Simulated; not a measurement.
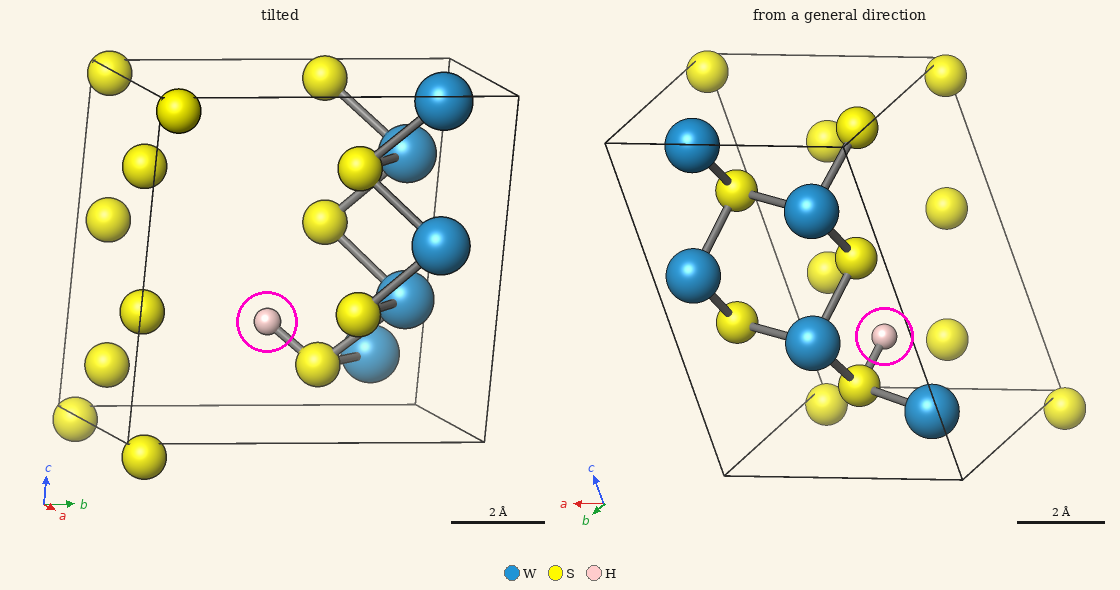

Ball-and-stick drawing of the structure, looking slightly off an axis and from a general direction. Atoms at the boundary of the supercell (the box) are drawn once for each face, edge or corner they touch. The host is WS2, in a cell of 15 sites, and the cell is neutral. A ring marks the defect's site.

What defect is present?

An interstitial hydrogen atom. It is bonded to one S at about 1.4 Å. Some metal-metal contacts may not be counted.

Method used: DFT PBE, scalar-relativistic, plane waves, PAW. It ran with a plane-wave cutoff of 420 eV, a 3×2×3 mesh of k-points, Gaussian smearing of 0.01 eV, collinear spins.

Does the calculation give a net moment?

Yes, a net moment of 1.0 μB per cell in this solution.

The atoms were relaxed in the host's cell with the program, DFT PBE, scalar-relativistic, plane waves, PAW.

The PBE relaxation behind this (16 atoms in its input) took 5.4 min on 4 threads of Intel Xeon at 2.7 GHz, with a peak memory of 1.1 GiB. The machine was shared, so the time is rough. The program was a development build.
